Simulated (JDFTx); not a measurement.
**Ru: single-point calculation at one volume of an equation of state**

System: Ru (P6₃/mmc, 2 atoms in the cell).
Method: Kohn-Sham DFT of a periodic cell, PBEsol, PseudoDojo-SR-PBEsol-0.4.1-standard, no spin polarisation (JDFTx 1.7.0 (patched build)).

The structure derives from an entry of the Crystallography Open Database. It belongs to a series of runs on one base structure; here: volume scaled by 1.0.

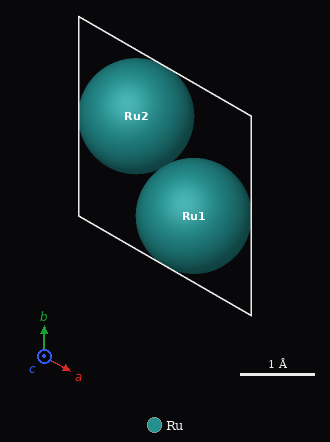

*The input geometry (spheres-only view of the cell of the calculation, along the c axis; atoms are numbered from 1 in the order of the input). An atom can appear more than once, as a periodic image.*

## Summary

```csv
quantity,value
outcome,converged
space group (tolerance 0.01 Å),P6₃/mmc (194)
electrons treated,32
free energy,−5185.6611 eV
Fermi energy,23.490 eV
gap on the k-point mesh,none (metallic)
pressure,−5.72 GPa
largest force (length of the vector),under 0.001 eV/Å
hardware,"1 thread of Intel Xeon @ 2.50GHz (Skylake/Cascade Lake), 32 GiB of memory available, shared host"
wall time,98 s
peak memory,0.2 GiB
```

## Notes

The cell is under a tension of 5.7 GPa at this level, so it is not at its equilibrium volume.

## Input file
```
lattice \
    5.1132209480    -2.5566104740     0.0000000000 \
    0.0000000000     4.4281792362     0.0000000000 \
    0.0000000000     0.0000000000     8.0916182930
coords-type Lattice
ion Ru     0.6666666667     0.3333333333     0.7500000000 1
ion Ru     0.3333333333     0.6666666667     0.2500000000 1

ion-species pseudo/Ru.upf
elec-cutoff 42 336
elec-ex-corr gga-PBEsol
kpoint-folding 11 11 6
elec-smearing Fermi 0.0018374661
elec-n-bands 23
electronic-SCF nIterations 100 energyDiffThreshold 1e-09
electronic-minimize nIterations 30 energyDiffThreshold 1e-7
forces-output-coords Cartesian

dump-name run.$VAR
dump End Ecomponents EigStats BandEigs Kpoints Forces Stress ElecDensity Dtot KEdensity
```

Launch command:
```bash
jdftx -c 1 -i Ru.in -o Ru.out
```

## Log
```
*************** JDFTx 1.7.0 (patched build) ***************

Input parsed successfully to the following command list (including defaults):

basis kpoint-dependent
coords-type Lattice
core-overlap-check vector
coulomb-interaction Periodic
davidson-band-ratio 1.1
dump End Forces ElecDensity KEdensity Dtot BandEigs EigStats Ecomponents Stress Kpoints
dump-name run.$VAR
elec-cutoff 42 336
elec-eigen-algo Davidson
elec-ex-corr gga-PBEsol
elec-n-bands 23 1
elec-smearing Fermi 0.00183747
electronic-minimize  \
	dirUpdateScheme      FletcherReeves \
	linminMethod         DirUpdateRecommended \
	nIterations          30 \
	history              15 \
	knormThreshold       0 \
	maxThreshold         no \
	energyDiffThreshold  1e-07 \
	nEnergyDiff          2 \
	convergeAll          no \
	alphaTstart          1 \
	alphaTmin            1e-10 \
	updateTestStepSize   yes \
	alphaTreduceFactor   0.1 \
	alphaTincreaseFactor 3 \
	nAlphaAdjustMax      3 \
	wolfeEnergy          0.0001 \
	wolfeGradient        0.9 \
	abortOnFailedStep    no \
	fdTest               no
electronic-scf  \
	nIterations	100 \
	energyDiffThreshold	1e-09 \
	residualThreshold	1e-07 \
	mixFraction	0.5 \
	qMetric	0.8 \
	history	10 \
	nEigSteps	2 \
	eigDiffThreshold	1e-08 \
	mixedVariable	Density \
	qKerker	0.8 \
	qKappa	-1 \
	verbose	no \
	mixFractionMag	1.5
exchange-regularization WignerSeitzTruncated
fluid None
fluid-ex-corr lda-TF lda-PZ
fluid-gummel-loop 10 1.000000e-05
fluid-minimize  \
	dirUpdateScheme      PolakRibiere \
	linminMethod         DirUpdateRecommended \
	nIterations          100 \
	history              15 \
	knormThreshold       0 \
	maxThreshold         no \
	energyDiffThreshold  0 \
	nEnergyDiff          2 \
	convergeAll          no \
	alphaTstart          1 \
	alphaTmin            1e-10 \
	updateTestStepSize   yes \
	alphaTreduceFactor   0.1 \
	alphaTincreaseFactor 3 \
	nAlphaAdjustMax      3 \
	wolfeEnergy          0.0001 \
	wolfeGradient        0.9 \
	abortOnFailedStep    no \
	fdTest               no
fluid-solvent H2O 55.338 ScalarEOS \
	epsBulk 78.4 \
	pMol 0.92466 \
	epsInf 1.77 \
	Pvap 1.06736e-10 \
	sigmaBulk 4.62e-05 \
	Rvdw 2.61727 \
	Res 1.42 \
	tauNuc 343133 \
	poleEl 15 7 1
forces-output-coords Cartesian
ion Ru   0.666666666700000   0.333333333300000   0.750000000000000 1
ion Ru   0.333333333300000   0.666666666700000   0.250000000000000 1
ion-species pseudo/Ru.upf
ion-width 0
ionic-minimize  \
	dirUpdateScheme      L-BFGS \
	linminMethod         DirUpdateRecommended \
	nIterations          0 \
	history              15 \
	knormThreshold       0.0001 \
	maxThreshold         no \
	energyDiffThreshold  1e-06 \
	nEnergyDiff          2 \
	convergeAll          no \
	alphaTstart          1 \
	alphaTmin            1e-10 \
	updateTestStepSize   yes \
	alphaTreduceFactor   0.1 \
	alphaTincreaseFactor 3 \
	nAlphaAdjustMax      3 \
	wolfeEnergy          0.0001 \
	wolfeGradient        0.9 \
	abortOnFailedStep    no \
	fdTest               no
kpoint   0.000000000000   0.000000000000   0.000000000000  1.00000000000000
kpoint-folding 11 11 6
latt-move-scale 1 1 1
latt-scale 1 1 1
lattice  \
	   5.113220948000000   -2.556610474000000    0.000000000000000  \
	   0.000000000000000    4.428179236200000    0.000000000000000  \
	   0.000000000000000    0.000000000000000    8.091618293000000
lattice-minimize  \
	dirUpdateScheme      L-BFGS \
	linminMethod         DirUpdateRecommended \
	nIterations          0 \
	history              15 \
	knormThreshold       0 \
	maxThreshold         no \
	energyDiffThreshold  1e-06 \
	nEnergyDiff          2 \
	convergeAll          no \
	alphaTstart          1 \
	alphaTmin            1e-10 \
	updateTestStepSize   yes \
	alphaTreduceFactor   0.1 \
	alphaTincreaseFactor 3 \
	nAlphaAdjustMax      3 \
	wolfeEnergy          0.0001 \
	wolfeGradient        0.9 \
	abortOnFailedStep    no \
	fdTest               no
lcao-params -1 1e-06 0.00183747
pcm-variant GLSSA13
perturb-minimize  \
	nIterations            0 \
	algorithm              MINRES \
	residualTol            0.0001 \
	residualDiffThreshold  0.0001 \
	CGBypass               no \
	recomputeResidual      no
spintype no-spin
subspace-rotation-factor 1 yes
symmetries automatic
symmetry-threshold 0.0001

---------- Setting up symmetries ----------

Found 24 point-group symmetries of the bravais lattice
Found 24 space-group symmetries with basis
Applied RMS atom displacement 2.95212e-10 bohrs to make symmetries exact.

---------- Initializing the Grid ----------
R =
[      5.11322     -2.55661            0  ]
[            0      4.42818            0  ]
[            0            0      8.09162  ]
unit cell volume = 183.213
G =
[    1.22881   0.709455         -0  ]
[          0    1.41891          0  ]
[          0         -0   0.776505  ]
Minimum fftbox size, Smin = [  44  44  68  ]
Chosen fftbox size, S = [  48  48  70  ]

---------- Initializing tighter grid for wavefunction operations ----------
R =
[      5.11322     -2.55661            0  ]
[            0      4.42818            0  ]
[            0            0      8.09162  ]
unit cell volume = 183.213
G =
[    1.22881   0.709455         -0  ]
[          0    1.41891          0  ]
[          0         -0   0.776505  ]
Minimum fftbox size, Smin = [  32  32  48  ]
Chosen fftbox size, S = [  32  32  48  ]

---------- Exchange Correlation functional ----------
Initalized PBEsol GGA exchange.
Initalized PBEsol GGA correlation.

---------- Setting up pseudopotentials ----------
Width of ionic core gaussian charges (only for fluid interactions / plotting) set to 0

Reading pseudopotential file 'pseudo/Ru.upf':
  'Ru' pseudopotential, 'PBESOL' functional
  Generated using ONCVPSP code by D. R. Hamann
  16 valence electrons, 4 orbitals, 6 projectors, 1001 radial grid points, with lMax = 2
    4S    l: 0   occupation:  2.0   eigenvalue: -2.804534
    4P    l: 1   occupation:  6.0   eigenvalue: -1.704433
    4D    l: 2   occupation:  7.0   eigenvalue: -0.191717
    5S    l: 0   occupation:  1.0   eigenvalue: -0.156874
  Core radius for overlap checks: 1.34 bohrs.

Initialized 1 species with 2 total atoms.

Folded 1 k-points by 11x11x6 to 726 k-points.

---------- Setting up k-points, bands, fillings ----------
Reduced to 64 k-points under symmetry.
Computing the number of bands and number of electrons
Calculating initial fillings.
nElectrons:  32.000000   nBands: 23   nStates: 64

----- Setting up reduced wavefunction bases (one per k-point) -----
average nbasis = 2381.963 , ideal nbasis = 2381.898

---------- Setting up ewald sum ----------
Optimum gaussian width for ewald sums = 2.018630 bohr.
Real space sum over 1521 unit cells with max indices [  6  6  4  ]
Reciprocal space sum over 2057 terms with max indices [  5  5  8  ]

---------- Allocating electronic variables ----------
Initializing wave functions:  linear combination of atomic orbitals
Note: number of bands (23) exceeds available atomic orbitals (20)
Ru pseudo-atom occupations:   s ( 2 0 )  p ( 6 )  d ( 8 )
	FillingsUpdate:  mu: +0.842671096  nElectrons: 32.000000
LCAOMinimize: Iter:   0  F: -190.4343801515148016  |grad|_K:  2.231e-03  alpha:  1.000e+00
	FillingsUpdate:  mu: +0.887597033  nElectrons: 32.000000
LCAOMinimize: Iter:   1  F: -190.4974017598567571  |grad|_K:  5.755e-05  alpha:  7.077e-01  linmin:  2.315e-01  cgtest: -8.874e-01
	FillingsUpdate:  mu: +0.887613874  nElectrons: 32.000000
[... 5 lines of inner loops ...]
	FillingsUpdate:  mu: +0.886561111  nElectrons: 32.000000
LCAOMinimize: Iter:   5  F: -190.4974401477049639  |grad|_K:  8.210e-09  alpha:  6.778e-01  linmin: -5.131e-03  cgtest:  1.968e-02
LCAOMinimize: Encountered beta<0, resetting CG.
LCAOMinimize: Converged (|Delta F|<1.000000e-06 for 2 iters).

-------- Electronic minimization -----------
Will mix electronic density at each iteration.
	FillingsUpdate:  mu: +0.886561111  nElectrons: 32.000000
	FillingsUpdate:  mu: +0.880336892  nElectrons: 32.000000
SCF: Cycle:  0   F: -190.561444557482474   dF: -6.400e-02   |Residual|: 9.480e-02   |deigs|: 2.058e-01
	FillingsUpdate:  mu: +0.866027326  nElectrons: 32.000000
SCF: Cycle:  1   F: -190.569278517383339   dF: -7.834e-03   |Residual|: 2.719e-02   |deigs|: 1.671e-02
	FillingsUpdate:  mu: +0.863119202  nElectrons: 32.000000
SCF: Cycle:  2   F: -190.569519878888173   dF: -2.414e-04   |Residual|: 1.112e-02   |deigs|: 3.172e-03
	FillingsUpdate:  mu: +0.863692816  nElectrons: 32.000000
SCF: Cycle:  3   F: -190.569522280891022   dF: -2.402e-06   |Residual|: 2.775e-03   |deigs|: 9.338e-04
	FillingsUpdate:  mu: +0.863455434  nElectrons: 32.000000
SCF: Cycle:  4   F: -190.569527771631954   dF: -5.491e-06   |Residual|: 1.528e-03   |deigs|: 2.912e-04
	FillingsUpdate:  mu: +0.863237252  nElectrons: 32.000000
SCF: Cycle:  5   F: -190.569530053671286   dF: -2.282e-06   |Residual|: 2.691e-04   |deigs|: 2.784e-04
	FillingsUpdate:  mu: +0.863237387  nElectrons: 32.000000
SCF: Cycle:  6   F: -190.569530099853864   dF: -4.618e-08   |Residual|: 1.497e-04   |deigs|: 1.825e-05
	FillingsUpdate:  mu: +0.863223781  nElectrons: 32.000000
SCF: Cycle:  7   F: -190.569530093223392   dF: +6.630e-09   |Residual|: 1.265e-04   |deigs|: 2.055e-05
	FillingsUpdate:  mu: +0.863242549  nElectrons: 32.000000
SCF: Cycle:  8   F: -190.569530107600769   dF: -1.438e-08   |Residual|: 2.728e-05   |deigs|: 3.003e-05
	FillingsUpdate:  mu: +0.863244407  nElectrons: 32.000000
SCF: Cycle:  9   F: -190.569530108150047   dF: -5.493e-10   |Residual|: 1.540e-05   |deigs|: 1.558e-05
	FillingsUpdate:  mu: +0.863242254  nElectrons: 32.000000
SCF: Cycle: 10   F: -190.569530108123672   dF: +2.638e-11   |Residual|: 1.427e-05   |deigs|: 1.377e-05
	FillingsUpdate:  mu: +0.863243488  nElectrons: 32.000000
SCF: Cycle: 11   F: -190.569530108266605   dF: -1.429e-10   |Residual|: 6.581e-06   |deigs|: 1.004e-04
	FillingsUpdate:  mu: +0.863243828  nElectrons: 32.000000
SCF: Cycle: 12   F: -190.569530108287182   dF: -2.058e-11   |Residual|: 2.752e-06   |deigs|: 3.814e-05
SCF: Converged (|Delta E|<1.000000e-09 for 2 iters).

Setting wave functions to eigenvectors of Hamiltonian

# Stress tensor in Cartesian coordinates [Eh/a0^3]:
[  0.000188835            0            0  ]
[            0  0.000188835            0  ]
[            0            0  0.000205353  ]

# Ionic positions in lattice coordinates:
ion Ru   0.666666666666667   0.333333333333333   0.750000000000000 1
ion Ru   0.333333333333333   0.666666666666667   0.250000000000000 1

# Forces in Cartesian coordinates:
force Ru   0.000000000000000   0.000000000000000   0.000000000000000 1
force Ru  -0.000000000000000  -0.000000000000000   0.000000000000000 1

# Energy components:
   Eewald =     -163.9922064428763235
       EH =       28.2767475998481359
     Eloc =     -112.7746007674889768
      Enl =       15.3080313864766797
      Exc =      -33.9402282450921149
 Exc_core =       11.4784852948495413
       KE =       65.0748578582993531
-------------------------------------
     Etot =     -190.5689133159837070
       TS =        0.0006167923034808
-------------------------------------
        F =     -190.5695301082871822

IonicMinimize: Iter:   0  F: -190.569530108287182  |grad|_K:       -nan
IonicMinimize: None of the convergence criteria satisfied after 0 iterations.

#--- Lowdin population analysis ---
# oxidation-state Ru +0.094 +0.094

Dumping 'run.eigStats' ...
	eMin: -1.819709 at state 0 ( [ +0.000000 +0.000000 +0.000000 ] spin 0 )
	HOMO: +0.862758 at state 12 ( [ +0.000000 +0.272727 +0.000000 ] spin 0 )
	mu  : +0.863244
	LUMO: +0.864016 at state 48 ( [ +0.181818 +0.272727 +0.000000 ] spin 0 )
	eMax: +1.548211 at state 4 ( [ +0.000000 +0.090909 +0.000000 ] spin 0 )
	HOMO-LUMO gap: +0.001258
	Optical gap  : +0.008185 at state 26 ( [ +0.090909 +0.090909 +0.333333 ] spin 0 )
Done!
```
